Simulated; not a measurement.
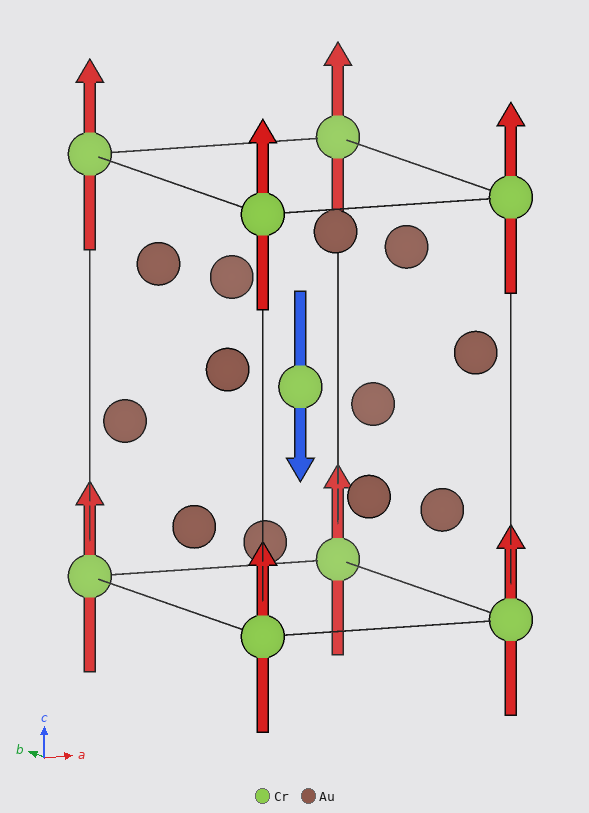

Structure drawing (spheres-only), viewed slightly off an axis. The wireframe shows the cell (the run's own, in a reduced setting). Arrows are the site magnetic moments above 0.25 μB; longer means larger, and red and blue are up and down (without spin-orbit coupling the axis itself is arbitrary).

This is the state reached for CrAu4. Electronic-structure method: DFT PBE, scalar-relativistic, plane waves, PAW. Parameters: cutoff 420 eV, k-points about 0.38 Å⁻¹ apart, Gaussian smearing of 0.05 eV, collinear spins.

### Which kind of magnetic order is this?

Antiferromagnetic (within this cell). Site moments: 1 Cr +3.6 μB and 1 Cr −3.6 μB. The net spin moment of the whole cell is 0.0 μB.

The structure comes from a structure listed in the Materials Project. Earlier steps of the study, as a rule a relaxation of our own, may have changed the cell and positions, so they can lie some per cent off the listed ones. It was the input of a calculation with the program.

The run behind this (10 atoms in its input, 2 SCF iterations) needed 3.3 min on 4 threads of Arm Neoverse V2, with a peak memory of 3.7 GiB. The host was shared, so the time is rough. The program was a development build.
